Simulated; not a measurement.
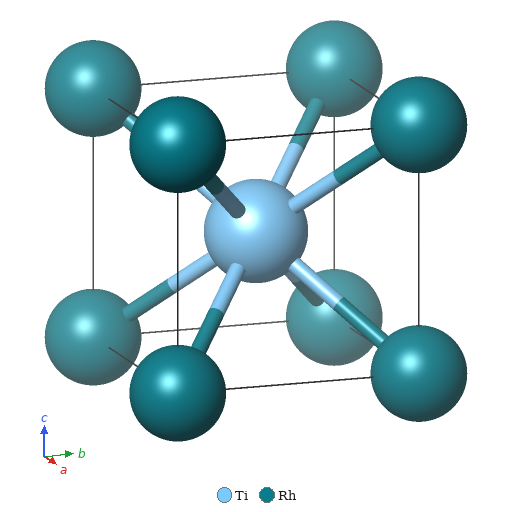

System: TiRh, space group Pm-3m (No. 221). The picture shows the cell.

The given structure:
```
CELL_PARAMETERS angstrom
3.11520 0.00000 0.00000
0.00000 3.11520 0.00000
0.00000 0.00000 3.11520
ATOMIC_POSITIONS crystal
Ti 0.50000 0.50000 0.50000
Rh 0.00000 0.00000 0.00000
```

Calculation: homogeneous strain of a crystal along one Voigt pattern with engineering shear, fractional coordinates fixed, by plane-wave density functional theory with PAW datasets, free energies less that of the undisturbed cell, pressure positive in compression; scalar-relativistic. Level: PBE, no spin polarisation.

wave cutoff 420 eV; k mesh 16×16×16; occupations Gaussian; smearing width 0.15 eV; k shift (0, 0, 0) (mesh steps); start as given; strain pattern (0, 1, 0, 0, 0, 0) (xx yy zz yz xz xy with engineering shear).

Describe the result: the energy change, tensile stress summed over the strain pattern and pressure against strain. The strain takes the values −0.060, −0.030, 0.000, 0.015, 0.045, 0.060.

The energy rises on both sides of the starting structure, which is therefore the lowest of these points. The energy change is 24.39 meV/atom at strain −0.060 and 27.92 meV/atom at 0.060; the lowest computed point is at strain 0.000 (0.00 meV/atom), and no other minimum shows among the points. The tensile stress summed over the strain pattern rises from −11.5 GPa at strain −0.060 to 8.9 GPa at 0.060, and changes sign near −0.006. The pressure falls from 12.0 GPa at strain −0.060 to −10.5 GPa at 0.060, and changes sign near −0.005.

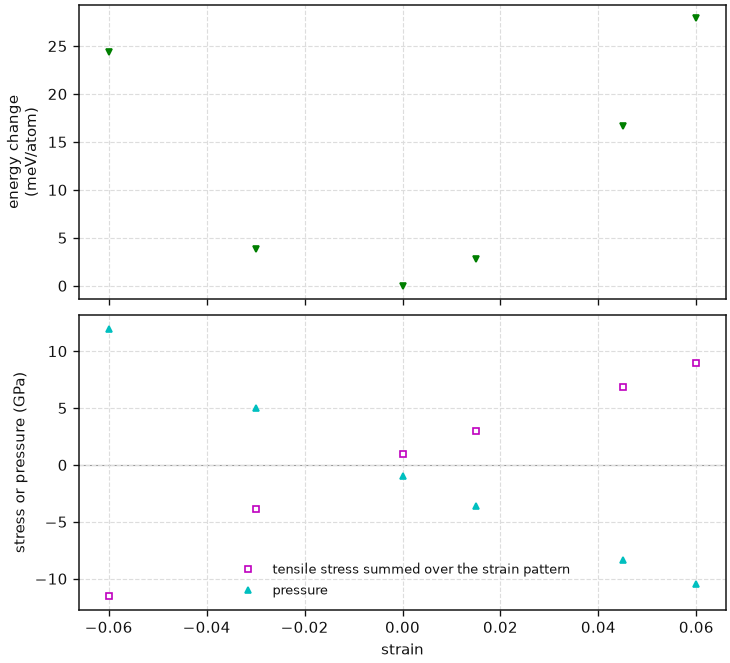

Note: reference crystal is not relaxed.

Run times: 6 of the runs behind this (PBE single point; inputs of 2 atoms) took 5 to 16 s of wall time each (median 12 s), on one thread (processor not recorded). The program was a development build.
